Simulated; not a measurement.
System: FeCo₃, space group P4/mmm (No. 123).

The given structure:
```
CELL_PARAMETERS angstrom
2.46601 0.00000 0.00000
0.00000 2.46601 0.00000
0.00000 0.00000 7.06346
ATOMIC_POSITIONS crystal
Fe 0.00000 0.00000 0.00000
Co 0.50000 0.50000 0.74540
Co 0.00000 0.00000 0.50000
Co 0.50000 0.50000 0.25460
```

One of the inputs:
```
crystal:
  lattice:
    - [2.46601, 0.0, 0.0]
    - [0.0, 2.46601, 0.0]
    - [0.0, 0.0, 7.063459]
  atoms:
    - { symbol: Fe, position: [0.0, 0.0, 0.0], spin: 4.0 }
    - { symbol: Co, position: [0.5, 0.5, 0.745404], spin: 3.0 }
    - { symbol: Co, position: [0.0, 0.0, 0.5], spin: 3.0 }
    - { symbol: Co, position: [0.5, 0.5, 0.254596], spin: 3.0 }
basis:
  ecutwfc: 500
kpoints:
  mp_grid: { grid: [16, 16, 6] }
hamiltonian:
  xc: r2scan
scf:
  occupations: { method: gaussian, width: 0.1 }
  lower_state_search: "off"
output:
  forces: true
  stress: true
  eigenvalues: true
  populations: true
magnetization:
  spin_polarized: true
```

Run as:
```bash
dft run input.yaml --threads 1 --pin off --max-ram 2560MiB --backend cpu --events-out ev --progress --plain --runs-dir out
```

Method: several magnetic starts of one crystal ranked at fixed atoms, signs over the magnetic atoms (u up, d down); plane-wave DFT of a periodic cell. Level: r2SCAN.

- cell charge: 0 e
- exact exchange fraction: 0
- potentials: PAW default
- wave cutoff: 500 eV
- k mesh: 16x16x6
- occupation rule: Gaussian
- occupation width: 0.1 eV

Describe the result: the energy above the lowest of each magnetic start. The cases: non-magnetic; ferromagnetic; parallel large.

Among these starts the lowest are ferromagnetic and parallel large, which are equal within what the calculation resolves; non-magnetic is 598 meV/atom higher. In rising order: ferromagnetic (0), parallel large (0), non-magnetic (598), in meV/atom. The largest site moment, in μB, is 0.000 for non-magnetic, 2.815 for ferromagnetic and 2.815 for parallel large. The final order is non-magnetic for non-magnetic, ferromagnetic for ferromagnetic and ferromagnetic for parallel large.

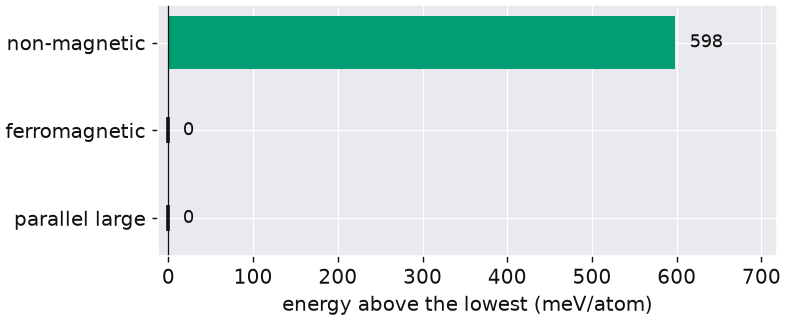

Caveats: not tested for a lower state; the state may not be the lowest.

Timing: 3 timed runs behind this (r2SCAN single point; inputs of 4 atoms) took 89 s to 5.7 min of wall time each, on one thread of Intel Xeon at 2.5 GHz (Skylake/Cascade Lake). The hosts were shared, so the times are rough. The program was a development build.
